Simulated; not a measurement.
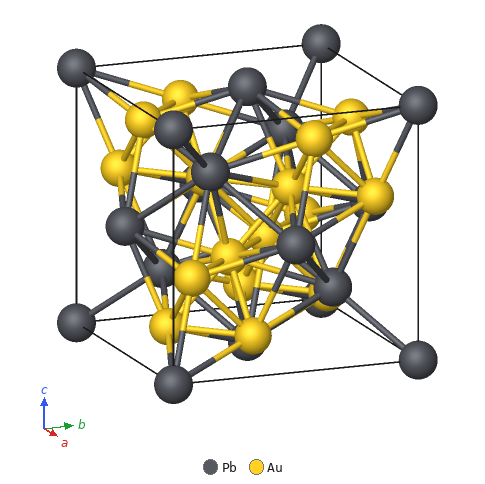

Crystal structure, ball-and-stick style, seen slightly off an axis. The conventional unit cell is outlined; an atom on or near a face, edge or corner is repeated at each equivalent position.

PbAu$_{2}$, cubic Laves phase (C15, MgCu₂ type), space group Fd-3m (No. 227), a = 8.111 Å, b = 8.111 Å, c = 8.111 Å, α = 90.00°, β = 90.00°, γ = 90.00°. Provenance: a structure as deposited in the Crystallography Open Database. Earlier steps of the study, as a rule a relaxation of our own, may have changed the cell and positions, so they can lie some per cent off the listed ones. It went into a calculation with the program.

This one geometry was computed with an electronic-structure code (DFT, plane waves, PAW) at five levels of theory: PBE, r2SCAN, PBEsol, PBE with spin-orbit coupling and LDA.

> Which level gives the highest pressure at this volume, and what does that say about its equilibrium volume?

Highest: PBE (0.1 GPa), which points to the largest equilibrium volume. Lowest, with the smallest volume: LDA (-8.1 GPa). Levels within 0.5 GPa of each other can't be told apart.

> How does the band gap change with the level of theory?

All levels give a metal.

> Collect the results in a table.

| level | cutoff (eV) | k-mesh of the run's cell | gap (eV) | pressure (GPa) |
| --- | --- | --- | --- | --- |
| PBE | 420 | 6×6×6 | metal | 0.1 |
| r2SCAN | 500 | 6×6×6 | metal | -2.4 |
| PBEsol | 420 | 6×6×6 | metal | -5.3 |
| PBE with spin-orbit coupling | 420 | 6×6×6 | metal | -0.6 |
| LDA | 420 | 6×6×6 | metal | -8.1 |

Gaps are taken on the k-mesh, the band path or extra points of each run.

Wall time of the runs with 6 atoms in the input: LDA single point, 2.3 s; PBEsol single point, 2.4 s; r2SCAN single point, 5.7 s; PBE single point, 19 s; PBE single point with spin-orbit coupling, 23 s. They ran on 4 threads of Arm Neoverse V2. Launch command: `dft run input.yaml --threads 4 --pin off --max-ram 7168MiB --backend cpu --events-out ev --progress --plain --runs-dir out`. This isn't a like-for-like benchmark. The hosts were shared, and the program was a development build.
